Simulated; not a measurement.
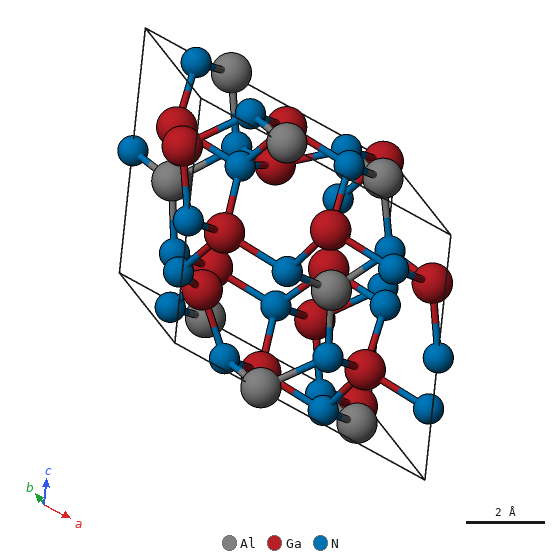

This ball-and-stick model is shown slightly off an axis. Lines trace the edges of the supercell. The host is AlGa₃N₄, in a cell of 32 sites, and the cell carries a charge of +3.

### How does this supercell depart from the perfect host?

A nitrogen vacancy. Around the empty site lie three Ga and one Al at about 2.3 to 2.4 Å.

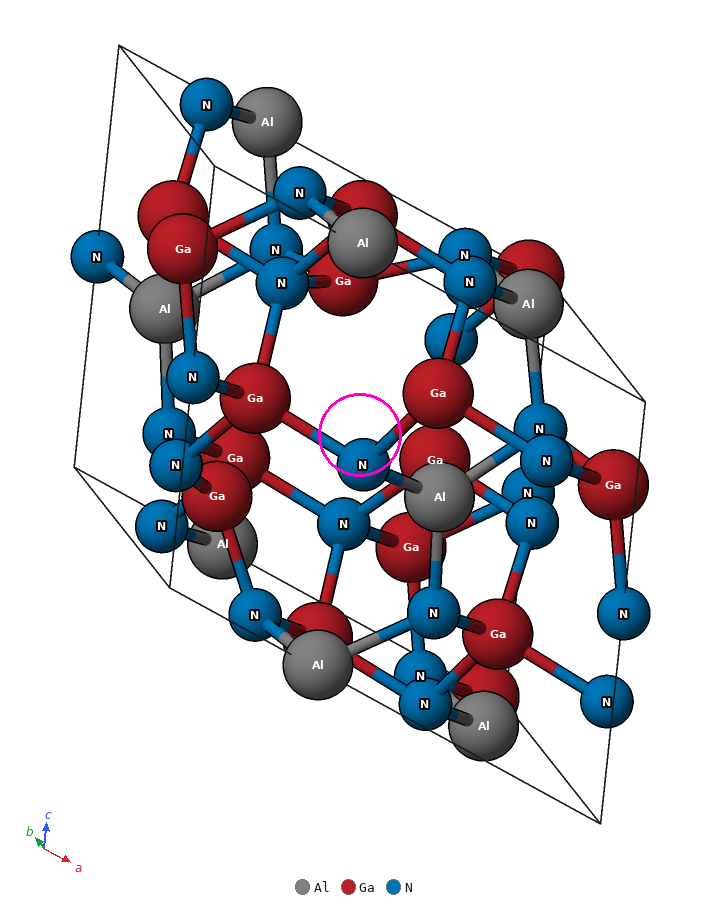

The same cell with a ring at the defect's site.

The atoms were relaxed in the host's cell with the program, DFT PBE, scalar-relativistic, plane waves, PAW.

Cost: the PBE relaxation behind this (31 atoms in its input) needed 14 s on 4 threads of AMD EPYC 9R45 (Zen 5), with a peak memory of 1.2 GiB. The machine was shared, and the program was a development build.
